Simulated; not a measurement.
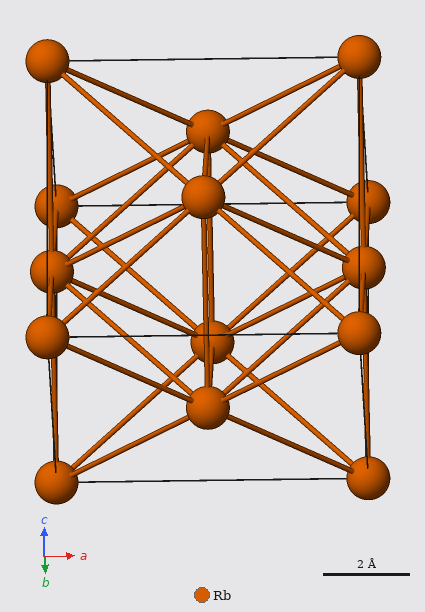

Reference structure: a symmetric starting cell of Rb. Style: ball-and-stick. Shown: the conventional cell (4 times the calculation's cell), from a free direction. Lengths and directions refer to the drawn axes.

The calculation used DFT PBEsol, scalar-relativistic, plane waves, PAW. Set-up: plane-wave cutoff 420 eV; k-point mesh 10 × 9 × 9; occupations gaussian; smearing width 0.1 eV; no spin polarisation.

The variant: The cell is strained by −1.1 % along [1 −1 −1] and +1.9 % across it (volume +2.7 %), the atoms keeping their fractional coordinates. No relaxation follows. The starting cell wasn't computed here and needn't be at equilibrium, so the pressure needn't be due to the change alone.

The input:
```yaml
crystal:
  lattice:
    - [0.0727976934, 3.6368271669, 3.6368271669]
    - [3.7096248603, 0.0, 3.7096248603]
    - [3.7096248603, 3.7096248603, 0.0]
  atoms:
    - { symbol: Rb, position: [0.0, 0.0, 0.0] }
basis:
  ecutwfc: 420
kpoints:
  mp_grid: { grid: [10, 9, 9] }
hamiltonian:
  xc: pbesol
scf:
  occupations: { method: gaussian, width: 0.1 }
output:
  forces: true
  stress: true
  eigenvalues: true
  populations: true
```

Command:
```bash
dft run input.yaml --threads 1 --pin off --max-ram 1331MiB --backend cpu --events-out ev --progress --plain --runs-dir out
```

**What does the calculation give for the changed structure?**

The pressure is −0.3 GPa (not all of it need come from the change, since the unchanged cell can be under pressure at this level too). The principal stresses (compression positive) are −0.2 GPa roughly along [1 −1 −1] and −0.4 GPa across it. All forces vanish by symmetry. Some distances before and after: Rb–Rb 5.148 → 5.144 to 5.246 Å. The space group (tolerance 0.01 Å) goes from Fm-3m (No. 225) to R-3m (No. 166).

Drawn alike, the variant:

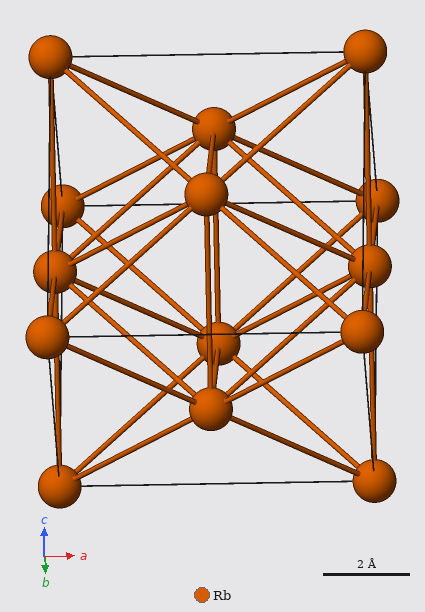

Cost: the PBEsol single point behind this took 26 s of wall time on one thread (processor not recorded). The program was a development build.
